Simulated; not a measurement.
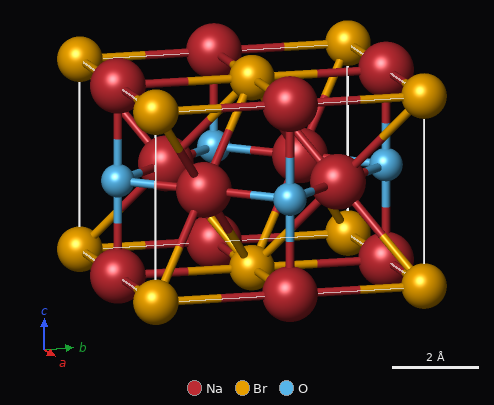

Drawn in the ball-and-stick manner and seen slightly off an axis. The conventional unit cell is outlined; an atom on or near a face, edge or corner is repeated at each equivalent position.

Na3BrO, space group Cmmm (No. 65), a = 6.300 Å, b = 6.529 Å, c = 4.536 Å, α = 90.00°, β = 90.00°, γ = 90.00°. Provenance: a structure listed in the Materials Project. The cell was then strained or its atoms displaced on purpose. An electronic-structure calculation with the program was run on it.

This one geometry was computed with an electronic-structure code (DFT, plane waves, PAW) at three levels of theory: PBE, HSE06 and r2SCAN. It was relaxed with r2SCAN and then strained.

> Which level gives the highest pressure at this volume, and what does that say about its equilibrium volume?

Highest: PBE (1.6 GPa), which points to the largest equilibrium volume. Lowest, with the smallest volume: HSE06 (0.4 GPa) and r2SCAN (0.0 GPa). Levels within 0.5 GPa of each other can't be told apart.

> How does the band gap change with the level of theory?

PBE: a gap of 1.98 eV, direct; r2SCAN: a gap of 2.57 eV, direct; HSE06: a gap of 3.34 eV, direct.

> Collect the results in a table.

| level | cutoff (eV) | k-mesh of the run's cell | gap (eV) | pressure (GPa) |
| --- | --- | --- | --- | --- |
| PBE | 420 | 6×6×6 | 1.98 | 1.6 |
| HSE06 | 420 | 4×4×4 | 3.34 | 0.4 |
| r2SCAN | 500 | 6×6×6 | 2.57 | 0.0 |

Gaps are taken on the k-mesh, the band path or extra points of each run.

Wall times with 5 atoms in the input: PBE single point, 2.1 s; r2SCAN single point, 6.2 s; HSE06 single point, 27 s. They ran on 4 threads of Arm Neoverse V1. Launch command: `dft run input.yaml --threads 4 --pin off --max-ram 4608MiB --backend cpu --events-out ev --progress --plain --runs-dir out`. This isn't a like-for-like benchmark. The hosts were shared, and the program was a development build.
